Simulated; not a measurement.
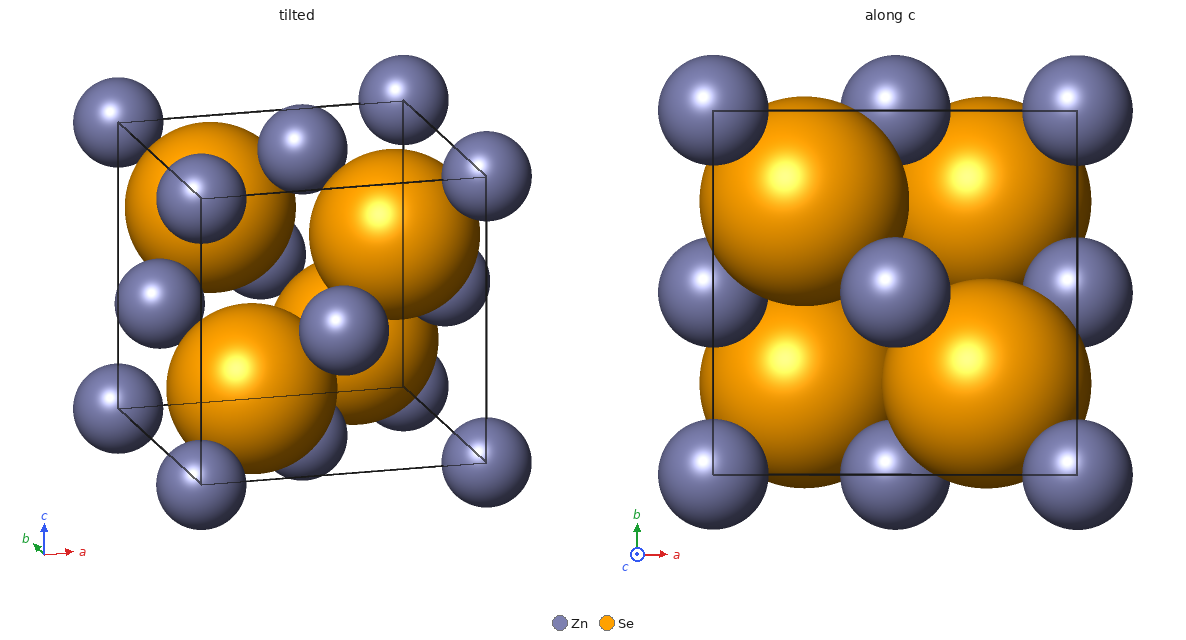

This space-filling model is shown slightly off an axis and along the c axis. The parallelepiped is the drawn cell (a repeat of the simulation cell).

ZnSe, a = 5.73 Å, b = 5.73 Å, c = 5.73 Å, α = 90.06°, β = 89.94°, γ = 90.06°.

The calculation used an electronic-structure code, DFT PBE, scalar-relativistic, plane waves, PAW, with a basis cut at 420 eV, k-points about 0.24 Å⁻¹ apart, Gaussian smearing of 0.02 eV, no spin polarisation.

### How large a gap does the method give, if there is one?

A semiconductor at this level, with a gap of 1.16 eV on the k-mesh (the true edges may lie between mesh points, so the gap can be somewhat smaller).

The model was built from a structure based on an entry of the Materials Project. It is drawn as it came out of a relaxation with DFT PBE, scalar-relativistic, plane waves, PAW.

Run time: the PBE cell relaxation behind this (2 atoms in its input) took 8.2 s of wall time on 4 threads of Arm Neoverse V2, with a peak memory of 0.51 GiB. The host was shared with other jobs. The program was a development build.
